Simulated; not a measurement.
# EuMn2As2 (P-3m1): single point with PBE

Aim: the single point of EuMn2As2 with PBE.

Everything below comes from runs of the program. Logs are shortened: lines on timing, memory, paths and dates and some standing lists are left out, and cuts for length are marked.

**1. The structure**

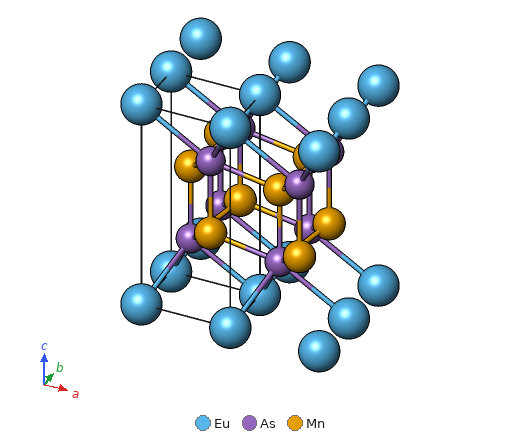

The structure, seen slightly off an axis (europium blue, arsenic purple, manganese amber).

**2. Single point, PBE, collinear spin, ferromagnetic start**

The input, input.yaml:

```yaml
crystal:
  lattice:
    - [4.287, 0.0, 0.0]
    - [-2.1435, 3.712650906, 0.0]
    - [0.0, 0.0, 7.225]
  atoms:
    - { symbol: Eu, position: [0.0, 0.0, 0.0], spin: 8.5 }
    - { symbol: As, position: [0.6666666667, 0.3333333333, 0.74] }
    - { symbol: As, position: [0.3333333333, 0.6666666667, 0.26] }
    - { symbol: Mn, position: [0.6666666667, 0.3333333333, 0.38], spin: 5.5 }
    - { symbol: Mn, position: [0.3333333333, 0.6666666667, 0.62], spin: 5.5 }
hamiltonian:
  xc: pbe
  pseudopotentials: { kind: paw }
magnetization:
  spin_polarized: true
kpoints:
  mp_grid: { grid: [7, 7, 4] }
scf:
  occupations: { method: fermi_dirac, width: 0.05 }
output:
  forces: true
  stress: true
  eigenvalues: true
  write_density: true
  write_potential: true
  elf: true
  volumetric_format: npy
```

Potentials or basis: built-in PAW.

On the command line:

```bash
dft run input.yaml --threads 2 --pin off --max-ram 5120MiB --backend cpu --events-out ev --progress --plain --runs-dir out
```

The program printed:

```text
Warning: where an SCF of this run starts from atoms to list the orders of its open shells, Eu (site 0, from 0) starts with 6.32 μB on its 4f shell and 0.68 μB on its 5d shell, in the place of the 8.50 μB that the deck gives it: its open shells can hold no more by Hund's first rule. To start from spheres of the given moment, type scf.initial_density.shell_occupations: []
Warning: where an SCF of this run starts from atoms to list the orders of its open shells, Mn (sites 3, 4, from 0) starts with 5.00 μB on its 3d shell, in the place of the 5.50 μB that the deck gives it: its open shells can hold no more by Hund's first rule. To start from spheres of the given moment, type scf.initial_density.shell_occupations: []
Warning: RAYON_NUM_THREADS=2 ignored (pool sized by the plan → 2); use --threads N
Engine: dft, aarch64-unknown-linux-gnu
Pseudopotentials: kind: paw
Pseudopotential: Eu, paw, valence charge 17, recommended cutoff 420 eV (normal), Eu.paw
Pseudopotential: As, paw, valence charge 15, recommended cutoff 420 eV (normal), As.paw
Pseudopotential: Mn, paw, valence charge 15, recommended cutoff 420 eV (normal), Mn.paw
Functional definition: PBE
  parameter kappa = 0.804
  parameter beta = 0.06672455060314922
  exchange = pbe_x(kappa = kappa, mu = beta*pi^2/3)
  correlation = pbe_c(beta = beta)
Crystal: 5 atoms, lattice volume = 114.994 Å³
Basis set: ecut = 420 eV, 2251 PW (Γ), exchange–correlation on 60×60×100 points (8 copies of the dense FFT grid, shifted against one another)
Bands: 58, of which v1, the nominal top of the filled ones, is band 39 counted from 1 (38 counted from 0)
Symmetry: 12 space group operations
Space group: P-3m1 (ITA 164), of the structure as read, at distance tolerance 4.9e-5 Å
Magnetic group: BNS 164.85 (UNI 1315), of the structure as read, at distance tolerance 4.9e-5 Å
k-points: 28 of 196
Non-local potential: Eu, projectors of the file, l = 0: 3, l = 1: 2, l = 2: 2, l = 3: 3
Non-local potential: As, projectors of the file, l = 0: 2, l = 1: 2, l = 2: 3, l = 3: 1
Non-local potential: Mn, projectors of the file, l = 0: 3, l = 1: 2, l = 2: 3, l = 3: 1
PAW form: soft (Blöchl's): semilocal exchange-correlation on the pseudo side does not see the compensation charge
PAW one-centre angular grid: Eu, 590 points (default); XC on 64 Gauss nodes
PAW one-centre angular grid: As, 590 points (default); XC on 64 Gauss nodes
PAW one-centre angular grid: Mn, 590 points (default); XC on 64 Gauss nodes
Initial density: superposition of atomic densities (chi_scale 0.1, normalization cell)
Starting moments: Σ|m| = 19.5 μB on 3 of 5 sites
Initial wavefunctions: pseudopotential atomic-orbital guess
Functional: x = pbe(κ = 0.804, μ = 0.2195149727645171), c = pbe(β = 0.06672455060314922)
iter 1 solved again at ethr=1.55e-3 eV; its pass at ethr=3.10e-3 eV (dr2=1.19e0 eV) is discarded
SCF iter   1: F=—  HF=-26277.597717 eV  |F-HF|=—  |Δ(HF+E_count)|=         —  Δρ=3.37e-2 (↑3.37e-2 ↓3.14e-2)  dr2=1.19e0  dr2_m=9.12e-1  M=15.613 μB ∫|m|=15.771 μB  β_m=0.30  ethr=1.55e-3  ⟨swp⟩=1.0  Hψ=15095  notcnv=0
Mixer restart at iter 1: flushing history
preconditioner: auto → Kerker (q_TF=auto, 2.552 Å⁻¹)  [metal: Δε(μ)=0.009 eV  Ē_g=9.731 eV  σ=0.050 eV  W_gap=0.05  n_scr=34 (ndim 8)  ℏωp=21.6 eV  f_vac=0.002  D(μ)=7.94/eV (n_scr^D=98)]
spin=Collinear: Kerker preconditioning applied to the charge; magnetization (m = ρ↑ − ρ↓) channel mixes plain (no charge-response kernel on spin).
[... 23 lines left out ...]
SCF iter  23: F=—  HF=-26278.649893 eV  |F-HF|=—  |Δ(HF+E_count)|=         —  Δρ=6.58e-4 (↑6.58e-4 ↓5.20e-4)  dr2=1.53e-4  dr2_m=3.55e-4  M=-1.742 μB ∫|m|=15.287 μB  ethr=2.75e-7  ⟨swp⟩=2.0  Hψ=4847  notcnv=0  defer=261
Mixer restart at iter 23: flushing history
SCF iter  24: F=—  HF=-26278.689874 eV  |F-HF|=—  |Δ(HF+E_count)|=         —  Δρ=1.47e-5 (↑1.47e-5 ↓6.21e-6)  dr2=7.06e-7  dr2_m=5.20e-8  M=15.404 μB ∫|m|=15.670 μB  β_m=0.83  ethr=1.27e-9  ⟨swp⟩=3.1  Hψ=8352  notcnv=0  defer=176
SCF iter  25: F=—  HF=-26278.689874 eV  |F-HF|=—  |Δ(HF+E_count)|=   9.86e-8  Δρ=1.20e-5 (↑1.20e-5 ↓3.38e-6)  dr2=1.80e-7  dr2_m=3.57e-8  M=15.404 μB ∫|m|=15.670 μB  β_m=0.65  ethr=9.17e-10  ⟨swp⟩=2.0  Hψ=5213  notcnv=0  defer=177
SCF iter  26: F=—  HF=-26278.689874 eV  |F-HF|=—  |Δ(HF+E_count)|=   6.85e-8  Δρ=1.97e-6 (↑1.77e-6 ↓1.97e-6)  dr2=7.15e-8  dr2_m=6.52e-10  M=15.404 μB ∫|m|=15.670 μB  β_m=0.77  ethr=2.34e-10  ⟨swp⟩=2.0  Hψ=4855  notcnv=0  defer=177
SCF iter  27: F=—  HF=-26278.689874 eV  |F-HF|=—  |Δ(HF+E_count)|=   3.79e-9  Δρ=2.21e-6 (↑2.21e-6 ↓1.84e-6)  dr2=2.00e-8  dr2_m=2.37e-9  M=15.404 μB ∫|m|=15.670 μB  β_m=0.89  ethr=9.28e-11  ⟨swp⟩=1.1  Hψ=3255  notcnv=0  defer=177
SCF iter  28: F=-26278.689874 eV  HF=-26278.689874 eV  |F-HF|=1.34e-8  |Δ(HF+E_count)|=   5.29e-9  Δρ=2.10e-6 (↑2.10e-6 ↓1.43e-6)  dr2=1.50e-8  dr2_m=8.30e-10  M=15.404 μB ∫|m|=15.670 μB  ethr=2.60e-11  ⟨swp⟩=10.9  Hψ=20789  notcnv=0
SCF 1 converged in 28 iterations: F = -26278.689874 eV  dr2 = 1.50e-8
WARN: an SCF from ferrimagnetic starting moments (8.50, 0.00, 0.00, -5.50, 5.50 Bohr magnetons, atom by atom) was not made, by what the run has read of turns of its moments that order reads lower: the deck asks for what bars it, or types moments that do (magnetization.spin_polarized, in the input reference, names some of the keys), or the run goes by scf.lower_state_search: light, the default, which as a rule tries one only behind a close that has lost an order of both signs, or on which an open d or half-filled 4f shell of a PAW file has lost a moment that was set nearer to Hund's than to what is left; or, under a Hubbard U, one that names an f shell that the input leaves bare beside given moments, or a larger moment for a shell of low spin that is given one. standard, with a start from the atoms, tries one behind each close (in a relaxation, ahead of its steps or at their end). To set out from that order, type those moments (crystal.atoms[].spin; where shells were raised to Hund's moment, beside crystal.symmetry.detect: false) under scf.lower_state_search: light. The bands of the close that named these starting moments, or of the one ahead of a search that led to it (under cold or Methfessel-Paxton smearing those of the Gaussian ahead of it) read a cost of -1006.69 meV for the turn to them, carried on from a small turn (-1009.76 by the pairs of d shells alone)
SCF converged after 28 iterations
Magnetization: 15.4036 μB (46.2018 up, 30.7982 down)
Absolute magnetization: 15.6705 μB (∫|ρ↑−ρ↓|, with the PAW one-centre terms)
Spin contamination: 0.1774 ħ² per cell (⟨S²⟩ above its minimum at these occupations)
Per-site moments (μB) at R_I (Å): [(6.756431249389604, 1.2817328381193973), (-0.044523961888429, 1.0729125000000002), (-0.04452396188842914, 1.0729125000000002), (3.860556922454557, 1.0729125000000002), (3.860556922454557, 1.0729125000000002)]
Free energy (F): -26278.689874 eV
Harris-Foulkes:  -26278.689874 eV  (|F-HF|=1.34e-8)
Internal energy: -26278.634327 eV  (E = F + TS)
E sigma→0 (E₀):  -26278.662101 eV
Entropy (-TS):   -0.055547 eV (-11.109 meV/atom)
Fermi energy:    10.831630 eV
--- Per-component energies (eV) ---
  E_band       = -1063.298126
  E_kinetic    = 1160.240783
  E_local      = -10202.702725  (includes V_loc(G=0)·N_el)
  E_nonlocal   = -374.027632
  E_hartree    = 4684.861094
  E_xc         = -559.984282
  E_vxc        = -648.255707  (∫ρ·V_xc dr)
  E_paw        = -12666.559037  (= ΣΔE_a)
  E_vpaw       = -368.269688  (= ΣTr[D̂ρ^β])
  E_aug_tail   = -0.000005  (compensation charges beyond the density's cutoff)
  E_ewald      = -8320.462523
  E_smearing   = -0.055547  (= −TS)
  E_closure    = 0.000000  (closes the sum)
  Σ components = -26278.689874   (vs F -26278.689874, Δ=0.00e0)
--- Forces (eV/Å), atoms counted from 1 ---
  atom   1  Eu     0.00000000     0.00000000     0.00000000
  atom   2  As    -0.00000000     0.00000000    -0.16031317
  atom   3  As     0.00000000    -0.00000000     0.16031317
  atom   4  Mn    -0.00000000     0.00000000    -0.18734662
  atom   5  Mn     0.00000000    -0.00000000     0.18734662
  max |Σ_I F_I| component: 2.78e-17 eV/Å
--- Stress (GPa, compression-positive) ---
       -3.035027       0.000000       0.000000
        0.000000      -3.035027       0.000000
       -0.000000       0.000000      -2.460756
  P = ⅓ Tr σ = -2.8436 GPa (-28.436 kbar)
--- Band table (eV; the first three rows and the last of 56) ---
  k-point 0 ↑: bands = ["-70.6267", "-70.6211", "-39.3933", "-39.3933", "-39.3731", "-39.3731", "-39.3677", "-39.3487", "-30.4824", "-24.3294", "-24.3294", "-24.3293", "-24.3293", "-24.3278", "-24.3275", "-24.3184", "-24.3184", "-24.3182", "-24.3182", "-9.2859", "-9.1730", "-9.1730", "-0.7582", "0.2246", "5.8385", "6.9436", "6.9436", "7.0499", "7.0499", "7.0788", "7.9000", "7.9000", "8.4024", "8.5232", "8.5232", "10.1647", "10.3181", "10.3181", "10.3341", "10.3341", "10.4569", "10.4738", "10.4738", "10.5002", "11.7041", "11.8696", "12.0554", "12.0554", "12.5516", "13.0708", "13.1665", "13.1665", "14.2013", "14.2013", "16.2899", "16.2899", "17.4881", "18.5543"]
  k-point 1 ↑: bands = ["-70.6267", "-70.6211", "-39.3933", "-39.3933", "-39.3731", "-39.3731", "-39.3677", "-39.3487", "-30.4824", "-24.3294", "-24.3294", "-24.3293", "-24.3293", "-24.3278", "-24.3275", "-24.3184", "-24.3184", "-24.3183", "-24.3183", "-9.2865", "-9.1730", "-9.1730", "-0.6387", "0.0617", "5.9938", "6.8854", "6.8854", "7.0738", "7.0993", "7.0993", "7.9404", "7.9404", "8.3841", "8.5022", "8.5022", "10.0992", "10.2776", "10.2776", "10.4418", "10.4418", "10.4490", "10.4789", "10.4789", "10.5002", "10.7960", "11.7294", "11.7294", "12.4046", "13.1036", "13.2272", "13.2272", "13.3545", "14.6381", "14.6381", "16.3865", "16.3865", "16.7555", "18.3015"]
  k-point 2 ↑: bands = ["-70.6267", "-70.6211", "-39.3933", "-39.3933", "-39.3731", "-39.3731", "-39.3677", "-39.3487", "-30.4824", "-24.3294", "-24.3294", "-24.3293", "-24.3293", "-24.3279", "-24.3274", "-24.3183", "-24.3183", "-24.3183", "-24.3183", "-9.2870", "-9.1730", "-9.1730", "-0.3953", "-0.2238", "6.1704", "6.8467", "6.8467", "7.0483", "7.1302", "7.1302", "7.9809", "7.9809", "8.3667", "8.4803", "8.4803", "9.9961", "10.2668", "10.2668", "10.3934", "10.4668", "10.4668", "10.5002", "10.5250", "10.5679", "10.5679", "11.4400", "11.4400", "12.4080", "13.1413", "13.2214", "13.2214", "14.4739", "15.3860", "15.3860", "15.9344", "16.0675", "16.0675", "17.5827"]
  k-point 27 ↓: bands = ["-66.4136", "-66.4124", "-35.2772", "-35.2741", "-35.2450", "-35.2267", "-35.2223", "-35.2143", "-27.4184", "-24.3368", "-24.3367", "-24.3365", "-24.3356", "-24.3328", "-24.3326", "-24.3271", "-24.3270", "-24.3270", "-24.3269", "-7.0552", "-6.9902", "-6.9583", "0.2619", "0.4101", "6.8772", "6.9008", "7.7677", "7.9362", "8.4969", "8.5313", "10.6410", "11.0305", "11.0496", "11.2423", "11.7922", "12.0453", "12.1460", "12.5172", "12.6077", "13.2020", "14.1693", "14.2360", "14.7836", "15.0171", "15.0213", "15.0878", "15.1950", "15.3007", "15.3733", "15.8560", "16.2444", "16.3997", "16.8404", "16.9057", "17.8939", "17.9665", "18.8715", "18.9613"]
```

Run time: 38 s. Hardware: 2 threads of Arm Neoverse V2, shared host; peak memory 0.74 GiB.

What came out:

- Free energy: -26278.6899 eV
- Pressure: -2.8 GPa
- Largest force: 0.187 eV/Å
- Band gap on the k mesh: none (metal or under the smearing width)
- Net moment: 15.40 μB per cell
- Absolute moment: 15.67 μB per cell
- Site moments: Eu +6.76; As -0.04; Mn +3.86 μB

Forces in eV/Å, atoms in the order of the input:
```
Eu   0.000  0.000  0.000
As   0.000  0.000 -0.160
As   0.000  0.000  0.160
Mn   0.000  0.000 -0.187
Mn   0.000  0.000  0.187
```

Levels at points of the mesh, in eV from the Fermi level:
Spin up:
```tsv
k point	band 44	band 45	band 46	band 47	band 48	band 49
(0.00, 0.00, 0.00)	-0.33	0.87	1.04	1.22	1.22	1.72
(0.00, 0.00, -0.50)	-0.26	-0.26	0.61	0.61	1.58	2.31
```
Spin down:
```csv
k point,band 28,band 29,band 30,band 31,band 32,band 33,band 34,band 35
"(0.00, 0.00, 0.00)",-2.13,-2.13,-2.04,0.11,0.11,1.06,1.32,1.32
"(0.00, 0.00, -0.50)",-2.46,-1.96,-1.96,0.31,0.31,1.03,1.03,1.09
```

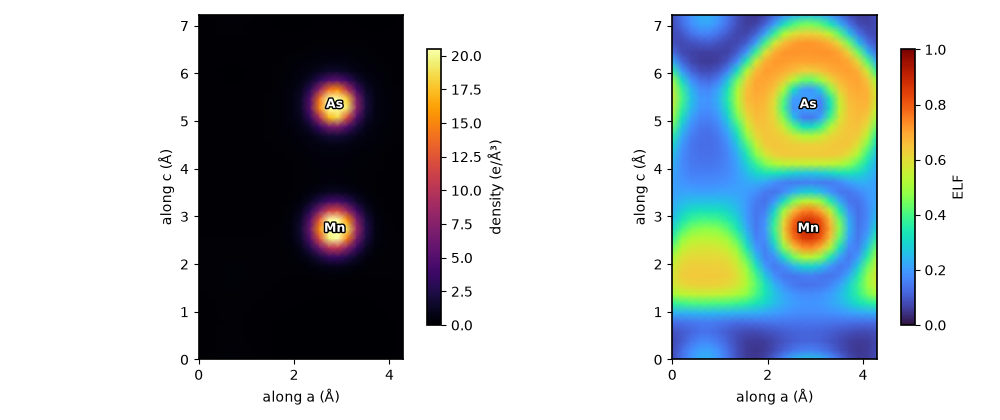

Density (left) and ELF (right) in the ac plane at y = 0.333 (fractional), which holds As and Mn. Only atoms in the plane are labelled; the density scale stops at 20.47 e/Å³. Both are smooth pseudo-fields of the valence electrons: close to the nuclei they are not physical.

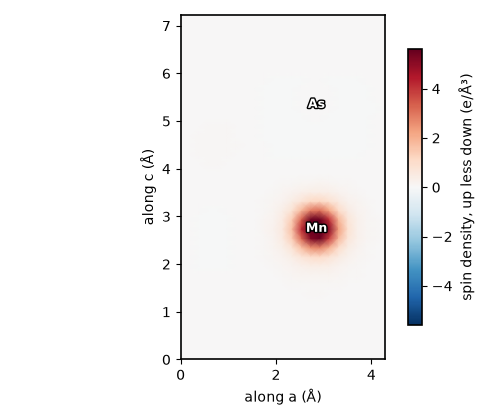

Spin density in the ac plane at y = 0.333 (fractional), which holds As and Mn.

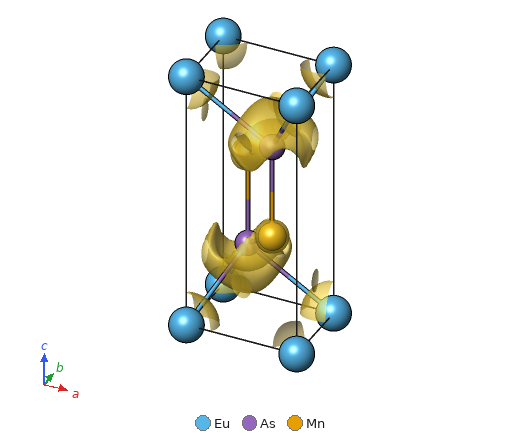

Surface of ELF = 0.67, just under the lower of the main maxima, in one cell; it is cut at the cell's faces.

Maxima of ELF: 0.73 beside As, off the lines to its neighbours, 1.2 Å from As.

Caveat: the magnetic or orbital state may not be the lowest; spin-orbit coupling is left out, which moves the levels of the heavy elements; without U or exact exchange the place of the open f shell is unreliable, which can spoil levels, moments and volumes; only a ferromagnetic start was run, and an antiferromagnetic order may lie lower in energy. The state reached can hang on the start; a lower one may exist.
